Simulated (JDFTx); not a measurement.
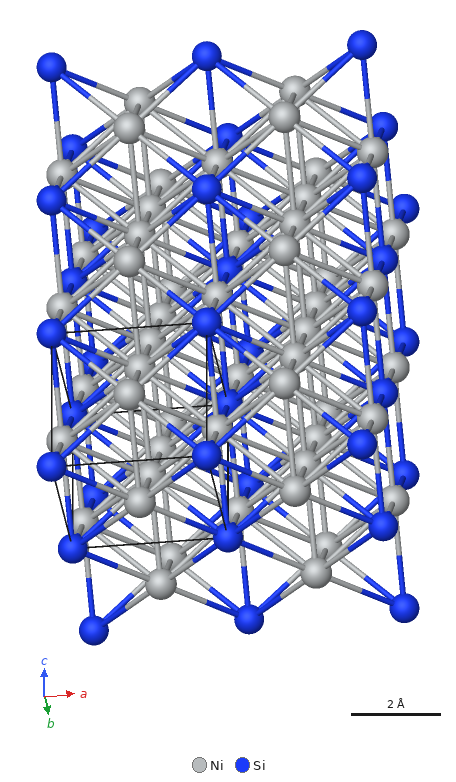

The input geometry (ball-and-stick view of the cell of the calculation, repeated 2 × 2 × 3, seen at an oblique angle). An atom can appear more than once, as a periodic image.

# Run report: Ni3Si, geometry relaxation (part 1 of 2)

The run: geometry relaxation of Ni3Si (Pm-3m, 4 atoms in the cell). Method and program: Kohn-Sham DFT of a periodic cell, RPBE, PseudoDojo-SR-PBE-0.5-standard, spin-polarised (JDFTx 1.7.0 (patched build)).

The structure derives from an entry of the Crystallography Open Database.

## Log
```
*************** JDFTx 1.7.0 (patched build) ***************

Input parsed successfully to the following command list (including defaults):
[... the input with its defaults ...]

---------- Setting up symmetries ----------

Found 48 point-group symmetries of the bravais lattice
Found 48 space-group symmetries with basis
Applied RMS atom displacement 0 bohrs to make symmetries exact.

---------- Initializing the Grid ----------
R =
[      6.69341            0            0  ]
[            0      6.69341            0  ]
[            0            0      6.69341  ]
unit cell volume = 299.876
G =
[   0.938712          0          0  ]
[          0   0.938712          0  ]
[          0          0   0.938712  ]
Minimum fftbox size, Smin = [  60  60  60  ]
Chosen fftbox size, S = [  60  60  60  ]

---------- Initializing tighter grid for wavefunction operations ----------
R =
[      6.69341            0            0  ]
[            0      6.69341            0  ]
[            0            0      6.69341  ]
unit cell volume = 299.876
G =
[   0.938712          0          0  ]
[          0   0.938712          0  ]
[          0          0   0.938712  ]
Minimum fftbox size, Smin = [  44  44  44  ]
Chosen fftbox size, S = [  48  48  48  ]

---------- Exchange Correlation functional ----------
Initialized LibXC exchange functional 'Hammer, Hansen, and Norskov'
Initialized LibXC correlation functional 'Perdew, Burke & Ernzerhof'

---------- Setting up pseudopotentials ----------
Width of ionic core gaussian charges (only for fluid interactions / plotting) set to 0

Reading pseudopotential file 'pseudo/Ni.upf':
  'Ni' pseudopotential, 'PBE' functional
  Generated using ONCVPSP code by D. R. Hamann
  18 valence electrons, 4 orbitals, 6 projectors, 1001 radial grid points, with lMax = 2
    3S    l: 0   occupation:  2.0   eigenvalue: -4.081355
    3P    l: 1   occupation:  6.0   eigenvalue: -2.623460
    3D    l: 2   occupation:  8.0   eigenvalue: -0.326118
    4S    l: 0   occupation:  2.0   eigenvalue: -0.207378
  Core radius for overlap checks: 1.60 bohrs.

Reading pseudopotential file 'pseudo/Si.upf':
  'Si' pseudopotential, 'PBE' functional
  Generated using ONCVPSP code by D. R. Hamann
  4 valence electrons, 2 orbitals, 6 projectors, 1001 radial grid points, with lMax = 2
    3S    l: 0   occupation:  2.0   eigenvalue: -0.397365
    3P    l: 1   occupation:  2.0   eigenvalue: -0.149981
  Core radius for overlap checks: 1.86 bohrs.

Initialized 2 species with 4 total atoms.

Folded 1 k-points by 3x3x3 to 27 k-points.

---------- Setting up k-points, bands, fillings ----------
Reduced to 4 k-points under symmetry.
Computing the number of bands and number of electrons
Calculating initial fillings.
nElectrons:  58.000000   nBands: 40   nStates: 8

----- Setting up reduced wavefunction bases (one per k-point) -----
average nbasis = 4905.593 , ideal nbasis = 4912.815

---------- Setting up ewald sum ----------
Optimum gaussian width for ewald sums = 2.119406 bohr.
Real space sum over 1331 unit cells with max indices [  5  5  5  ]
Reciprocal space sum over 2197 terms with max indices [  6  6  6  ]

---------- Allocating electronic variables ----------
Initializing wave functions:  linear combination of atomic orbitals
Note: number of bands (40) exceeds available atomic orbitals (34)
Ni (M=1) pseudo-atom majority spin occupations:   s ( 1 0.5 )  p ( 3 )  d ( 5 )
Ni (M=1) pseudo-atom minority spin occupations:   s ( 1 0 )  p ( 3 )  d ( 4.5 )
Si pseudo-atom occupations:   s ( 2 )  p ( 2 )
	FillingsUpdate:  mu: +1.465350661  nElectrons: 58.000000  magneticMoment: [ Abs: 0.06475  Tot: +0.03159 ]
LCAOMinimize: Iter:   0  F: -491.4063073051901256  |grad|_K:  1.769e-02  alpha:  1.000e+00
	FillingsUpdate:  mu: +1.426719218  nElectrons: 58.000000  magneticMoment: [ Abs: 0.17202  Tot: -0.15252 ]
LCAOMinimize: Iter:   1  F: -492.0171394310920618  |grad|_K:  1.947e-02  alpha:  1.275e-01  linmin: -1.214e-01  cgtest:  7.732e-01
LCAOMinimize: 	Wrong curvature in test step, increasing alphaT to 3.825427e-01.
[... 21 lines of inner loops ...]
LCAOMinimize: Iter:  11  F: -496.2395465173892717  |grad|_K:  3.429e-06  alpha:  9.015e-01  linmin:  2.738e-04  cgtest: -2.460e-03
	FillingsUpdate:  mu: +0.685741724  nElectrons: 58.000000  magneticMoment: [ Abs: 0.45011  Tot: +0.39933 ]
LCAOMinimize: Iter:  12  F: -496.2395465715659952  |grad|_K:  3.600e-06  alpha:  7.199e-01  linmin: -7.395e-07  cgtest: -4.937e-04
LCAOMinimize: Converged (|Delta F|<1.000000e-06 for 2 iters).

--------- Lattice Minimization ---------

-------- Electronic minimization -----------
Will mix electronic density at each iteration.
	FillingsUpdate:  mu: +0.685741724  nElectrons: 58.000000  magneticMoment: [ Abs: 0.45011  Tot: +0.39933 ]
	FillingsUpdate:  mu: +0.683331767  nElectrons: 58.000000  magneticMoment: [ Abs: 0.45011  Tot: +0.39933 ]
SCF: Cycle:  0   F: -496.267352034743737   dF: -2.781e-02   |Residual|: 4.338e-01   |deigs|: 1.481e-01
	FillingsUpdate:  mu: +0.605220169  nElectrons: 58.000000  magneticMoment: [ Abs: 0.60355  Tot: +0.50616 ]
SCF: Cycle:  1   F: -496.270409389109773   dF: -3.057e-03   |Residual|: 3.553e-01   |deigs|: 8.315e-02
	FillingsUpdate:  mu: +0.639418024  nElectrons: 58.000000  magneticMoment: [ Abs: 0.33478  Tot: +0.30307 ]
SCF: Cycle:  2   F: -496.444973304069322   dF: -1.746e-01   |Residual|: 3.848e-02   |deigs|: 4.059e-02
	FillingsUpdate:  mu: +0.636199370  nElectrons: 58.000000  magneticMoment: [ Abs: 0.20272  Tot: +0.15616 ]
SCF: Cycle:  3   F: -496.445632457022327   dF: -6.592e-04   |Residual|: 1.234e-02   |deigs|: 3.118e-03
	FillingsUpdate:  mu: +0.635118633  nElectrons: 58.000000  magneticMoment: [ Abs: 0.16863  Tot: +0.12226 ]
SCF: Cycle:  4   F: -496.445693613917058   dF: -6.116e-05   |Residual|: 3.746e-03   |deigs|: 9.507e-04
	FillingsUpdate:  mu: +0.634920209  nElectrons: 58.000000  magneticMoment: [ Abs: 0.14836  Tot: +0.10768 ]
SCF: Cycle:  5   F: -496.445697258064229   dF: -3.644e-06   |Residual|: 2.284e-03   |deigs|: 1.586e-04
	FillingsUpdate:  mu: +0.634968889  nElectrons: 58.000000  magneticMoment: [ Abs: 0.13486  Tot: +0.09962 ]
SCF: Cycle:  6   F: -496.445699515732713   dF: -2.258e-06   |Residual|: 1.492e-03   |deigs|: 9.925e-05
	FillingsUpdate:  mu: +0.635015854  nElectrons: 58.000000  magneticMoment: [ Abs: 0.12200  Tot: +0.09045 ]
SCF: Cycle:  7   F: -496.445700810306903   dF: -1.295e-06   |Residual|: 8.854e-04   |deigs|: 1.024e-04
	FillingsUpdate:  mu: +0.634991530  nElectrons: 58.000000  magneticMoment: [ Abs: 0.10370  Tot: +0.07646 ]
SCF: Cycle:  8   F: -496.445701466583103   dF: -6.563e-07   |Residual|: 5.212e-04   |deigs|: 9.073e-05
	FillingsUpdate:  mu: +0.634956046  nElectrons: 58.000000  magneticMoment: [ Abs: 0.09102  Tot: +0.06662 ]
SCF: Cycle:  9   F: -496.445701761425482   dF: -2.948e-07   |Residual|: 3.058e-04   |deigs|: 6.154e-05
	FillingsUpdate:  mu: +0.634937869  nElectrons: 58.000000  magneticMoment: [ Abs: 0.07918  Tot: +0.05802 ]
SCF: Cycle: 10   F: -496.445701949341867   dF: -1.879e-07   |Residual|: 1.532e-04   |deigs|: 5.611e-05
	FillingsUpdate:  mu: +0.634921197  nElectrons: 58.000000  magneticMoment: [ Abs: 0.06976  Tot: +0.05136 ]
SCF: Cycle: 11   F: -496.445702031025178   dF: -8.168e-08   |Residual|: 7.802e-05   |deigs|: 4.373e-05
	FillingsUpdate:  mu: +0.634912954  nElectrons: 58.000000  magneticMoment: [ Abs: 0.06359  Tot: +0.04687 ]
SCF: Cycle: 12   F: -496.445702073395523   dF: -4.237e-08   |Residual|: 3.998e-05   |deigs|: 2.928e-05
	FillingsUpdate:  mu: +0.634908124  nElectrons: 58.000000  magneticMoment: [ Abs: 0.06009  Tot: +0.04428 ]
SCF: Cycle: 13   F: -496.445702097221442   dF: -2.383e-08   |Residual|: 3.113e-05   |deigs|: 1.685e-05
	FillingsUpdate:  mu: +0.634903649  nElectrons: 58.000000  magneticMoment: [ Abs: 0.05713  Tot: +0.04218 ]
SCF: Cycle: 14   F: -496.445702110616082   dF: -1.339e-08   |Residual|: 1.996e-05   |deigs|: 1.403e-05
	FillingsUpdate:  mu: +0.634900257  nElectrons: 58.000000  magneticMoment: [ Abs: 0.05450  Tot: +0.04033 ]
SCF: Cycle: 15   F: -496.445702120383999   dF: -9.768e-09   |Residual|: 2.025e-05   |deigs|: 1.865e-05
	FillingsUpdate:  mu: +0.634896284  nElectrons: 58.000000  magneticMoment: [ Abs: 0.05090  Tot: +0.03776 ]
SCF: Cycle: 16   F: -496.445702126927642   dF: -6.544e-09   |Residual|: 9.955e-06   |deigs|: 2.182e-05
	FillingsUpdate:  mu: +0.634895879  nElectrons: 58.000000  magneticMoment: [ Abs: 0.05081  Tot: +0.03767 ]
SCF: Cycle: 17   F: -496.445702129328254   dF: -2.401e-09   |Residual|: 1.551e-05   |deigs|: 3.315e-06
	FillingsUpdate:  mu: +0.634892610  nElectrons: 58.000000  magneticMoment: [ Abs: 0.04815  Tot: +0.03575 ]
SCF: Cycle: 18   F: -496.445702132587769   dF: -3.260e-09   |Residual|: 1.020e-05   |deigs|: 1.303e-05
	FillingsUpdate:  mu: +0.634887591  nElectrons: 58.000000  magneticMoment: [ Abs: 0.04368  Tot: +0.03252 ]
SCF: Cycle: 19   F: -496.445702134607984   dF: -2.020e-09   |Residual|: 1.656e-05   |deigs|: 2.134e-05
	FillingsUpdate:  mu: +0.634885078  nElectrons: 58.000000  magneticMoment: [ Abs: 0.04102  Tot: +0.03056 ]
SCF: Cycle: 20   F: -496.445702135400609   dF: -7.926e-10   |Residual|: 1.791e-05   |deigs|: 1.276e-05
	FillingsUpdate:  mu: +0.634886920  nElectrons: 58.000000  magneticMoment: [ Abs: 0.04312  Tot: +0.03204 ]
SCF: Cycle: 21   F: -496.445702135851548   dF: -4.509e-10   |Residual|: 1.307e-05   |deigs|: 1.087e-05
SCF: Converged (|Delta E|<1.000000e-09 for 2 iters).

Setting wave functions to eigenvectors of Hamiltonian
# Lattice vectors:
R =
[      6.69341            0            0  ]
[            0      6.69341            0  ]
[            0            0      6.69341  ]
unit cell volume = 299.876

# Strain tensor in Cartesian coordinates:
[            0            0            0  ]
[            0            0            0  ]
[            0            0            0  ]

# Stress tensor in Cartesian coordinates [Eh/a0^3]:
[  6.53211e-06            0            0  ]
[            0  6.53211e-06            0  ]
[            0            0  6.53211e-06  ]

# Ionic positions in lattice coordinates:
ion Ni   0.500000000000000   0.500000000000000   0.000000000000000 1
ion Ni   0.500000000000000   0.000000000000000   0.500000000000000 1
ion Ni   0.000000000000000   0.500000000000000   0.500000000000000 1
ion Si   0.000000000000000   0.000000000000000   0.000000000000000 1

# Forces in Cartesian coordinates:
force Ni   0.000000000000000   0.000000000000000  -0.000000000000000 1
force Ni   0.000000000000000  -0.000000000000000  -0.000000000000000 1
force Ni   0.000000000000000  -0.000000000000000  -0.000000000000000 1
force Si  -0.000000000000000  -0.000000000000000  -0.000000000000000 1

# Energy components:
   Eewald =     -312.7943089053703716
       EH =      165.8234840182037431
     Eloc =     -454.6248314777768655
      Enl =      -79.1278659528838091
      Exc =      -66.0930166342302812
 Exc_core =       11.3519964407428606
       KE =      239.0197021382296043
-------------------------------------
     Etot =     -496.4448403730850714
       TS =        0.0008617627664759
-------------------------------------
        F =     -496.4457021358515476

LatticeMinimize: Iter:   0  F: -496.445702135851548  |grad|_K:  5.069e-04

#--- Lowdin population analysis ---
# oxidation-state Ni +0.405 +0.405 +0.405
# magnetic-moments Ni +0.012 +0.012 +0.012
# oxidation-state Si -0.542
# magnetic-moments Si -0.002
```

Command: `jdftx -c 1 -i SiNi3.in -o SiNi3.out`.
